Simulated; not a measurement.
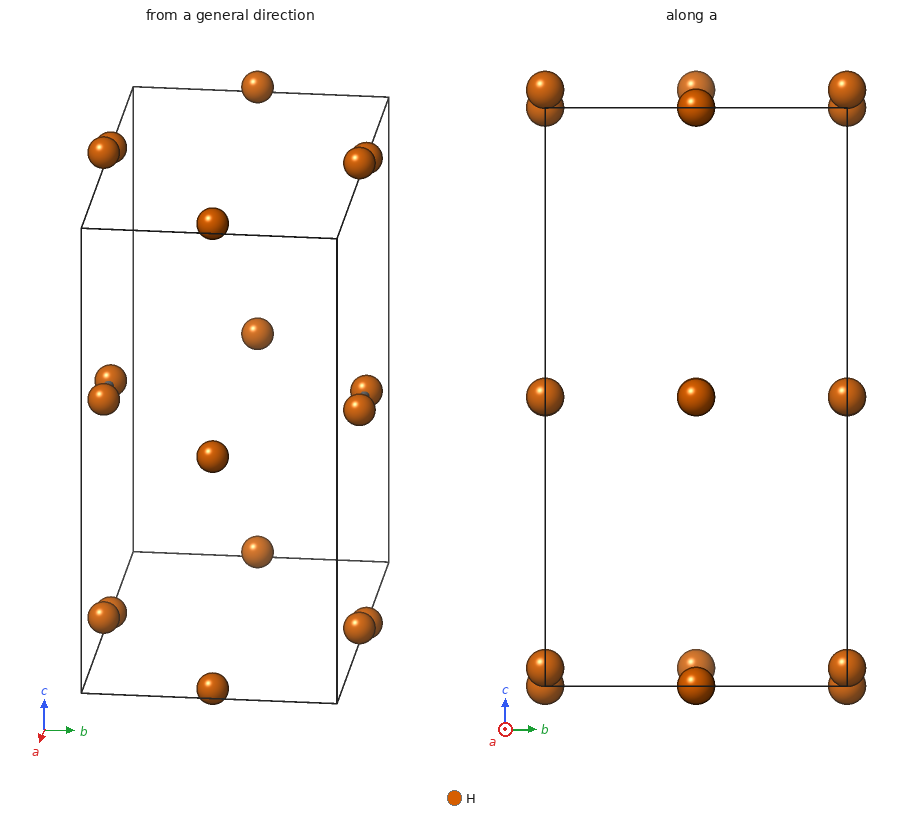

Drawn in the ball-and-stick manner and seen from a general direction and along the a axis. One conventional unit cell is outlined, and atoms on its boundary appear in each equivalent place.

Lattice: a = 5.46 Å, b = 3.30 Å, c = 6.31 Å, α = 90.00°, β = 90.00°, γ = 90.00°.

Question: Count the atoms in the cell.

Answer: 8 (hydrogen), counting shared atoms by their share.

Question: What kind of lattice is this?

Answer: Base-centred monoclinic.

Question: What is the Hermann-Mauguin symbol of the space group?

Answer: Cm (No. 8), with H on 2a, H on 2a, H on 2a and H on 2a.

Its origin is a structure listed in the Materials Project. The cell was then strained or its atoms displaced on purpose. It was the input of a calculation with the program.

At this level of theory the cell isn't at rest (force components up to 0.8 eV/Å), so its distances can differ from those at equilibrium, the more so the softer the solid.

The r2SCAN single point behind this (4 atoms in its input) took 7.1 s on one thread of Intel Xeon 6975P-C (Granite Rapids), with a peak memory of 0.46 GiB. The host was shared, and the program was a development build.
